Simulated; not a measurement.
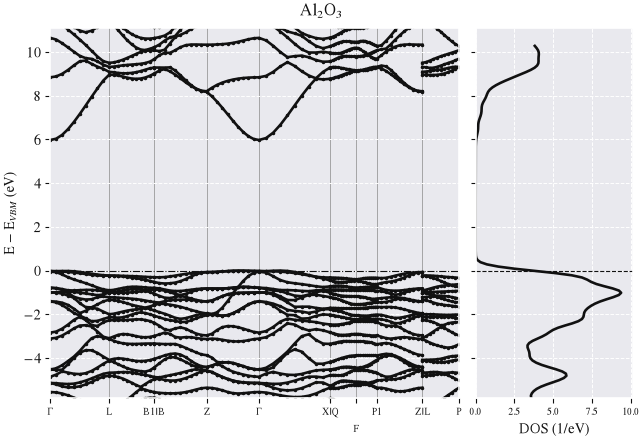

Band structure and density of states. Energies are counted from the top of the valence band. The DOS curve is built from the levels of the k mesh with Gaussians 0.55 eV wide, which also blur the band edges; ripples of that width can come from the mesh.

**What lattice type does the k path imply?**

A rhombohedral lattice: the path Γ–L–B1|B–Z–Γ–X|Q–F–P1–Z|L–P runs through the special points of its Brillouin zone.

Input of the run:

```yaml
crystal:
  lattice:
    - [2.3988000139, 1.3849478338, 4.4627087]
    - [-2.3988000139, 1.3849478338, 4.4627087]
    - [0.0, -2.7698956675, 4.4627087]
  atoms:
    - { symbol: Al, position: [0.69319815, 0.69319815, 0.69319815] }
    - { symbol: Al, position: [0.30680185, 0.30680185, 0.30680185] }
    - { symbol: Al, position: [0.5, 0.5, 0.5] }
    - { symbol: Al, position: [0.0, 0.0, 0.0] }
    - { symbol: O, position: [0.10797252, 0.39603771, 0.72036147] }
    - { symbol: O, position: [0.27963853, 0.89202748, 0.60396229] }
    - { symbol: O, position: [0.60396229, 0.27963853, 0.89202748] }
    - { symbol: O, position: [0.39603771, 0.72036147, 0.10797252] }
    - { symbol: O, position: [0.72036147, 0.10797252, 0.39603771] }
    - { symbol: O, position: [0.89202748, 0.60396229, 0.27963853] }
hamiltonian:
  xc: lda
  pseudopotentials: { kind: paw }
kpoints:
  mp_grid: { grid: [7, 7, 7] }
  band_path:
    path:
      - [[0.0, 0.0, 0.0], [0.5, 0.0, 0.0], [0.5, 0.2308730922, -0.2308730922]]
      - [[0.7691269078, 0.5, 0.2308730922], [0.5, 0.5, 0.5], [0.0, 0.0, 0.0], [0.3654365461, 0.0, -0.3654365461]]
      - [[0.6345634539, 0.3654365461, 0.0], [0.5, 0.5, 0.0], [0.6345634539, 0.6345634539, 0.2308730922], [0.5, 0.5, 0.5]]
      - [[0.5, 0.0, 0.0], [0.7691269078, 0.3654365461, 0.3654365461]]
    npoints: 10
scf:
  occupations: { method: fermi_dirac, width: 0.05 }
  n_extra_bands: 25
output:
  forces: true
  stress: true
  eigenvalues: true
  fatbands: false
```

System: Al₂O₃, space group R-3 (No. 148), 10 atoms in the primitive cell.

Method: LDA, built-in PAW, no spin polarisation, no spin-orbit coupling, 7×7×7 k mesh, 420 eV cutoff.

**Read off the fundamental gap and say whether it is direct.**

The material is gapped. The gap along this path is 5.98 eV, from the valence-band top between Γ and X to the conduction-band bottom at Γ; the smallest direct gap, at Γ, is only slightly larger at 6.00 eV. At Γ the top valence band lies only 0.02 eV lower.

**How much do the top valence band and the lowest conduction band disperse along the path?**

The top valence band spans 0.4 eV and the lowest conduction band 3.3 eV.

**Where is the tallest peak of the filled states in the window?**

Within the window shown, the tallest peak of the filled states lies 1.0 eV under the valence-band top, at about 9.4 states per eV and cell.

**What are the direct gaps at L, Γ and Z?**

The direct gaps are 9.20 eV at L, 6.00 eV at Γ and 8.25 eV at Z.

The PAW data sets were made with another functional. LDA, GGA and most meta-GGA functionals understate gaps. The cell is at −4 GPa in this functional. The usual form of Al2O3 is corundum. In reduced coordinates of the cell that was run, L is (0.5, 0, 0), B1 is (0.5, 0.231, −0.231), B is (0.769, 0.5, 0.231), Z is (0.5, 0.5, 0.5), X is (0.365, 0, −0.365), Q is (0.635, 0.365, 0), F is (0.5, 0.5, 0), P1 is (0.635, 0.635, 0.231) and P is (0.769, 0.365, 0.365).

A run of the LDA band structure behind this (10 atoms in its input) took 5.3 s (wall time) on 4 threads of Arm Neoverse V2. The command was `dft run input.yaml --threads 4 --pin off --max-ram 11264MiB --backend cpu --events-out ev --progress --plain --runs-dir out`. The host was shared, so the time is rough. The program was a development build.
